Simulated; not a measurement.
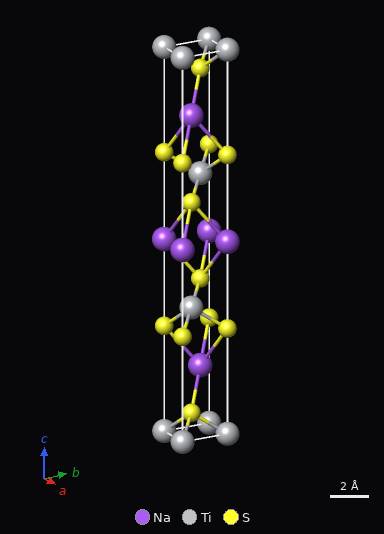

Figure: ball-and-stick view slightly off an axis. Lines trace the edges of the conventional unit cell.

Q: What composition does the cell have?

A: NaTiS2. The cell holds 3 Na, 3 Ti, 6 S, counting shared atoms by their share.

Q: Identify the Bravais lattice.

A: Rhombohedral (trigonal R) lattice; the crystal system is trigonal.

Q: Space group?

A: R-3m (No. 166), with Na on 3b, Ti on 3a and S on 6c.

Q: How far does the bonding extend?

A: With all bonds counted the structure is a three-dimensional framework. Leaving out the bonds to Na, what remains is TiS2 layers parallel to (001).

Provenance: a structure as deposited in the Crystallography Open Database. The cell was then strained or its atoms displaced on purpose. It was the input of a calculation with the program.

At this level of theory the cell isn't at rest (compressed, at 8 GPa and force components up to 3.1 eV/Å), so its distances can differ from those at equilibrium, the more so the softer the solid.

Time and hardware: the run behind this (4 atoms in its input) took 49 s (wall time) on one thread of Arm Neoverse V2, with a peak memory of 1 GiB. The host was shared, and the program was a development build.
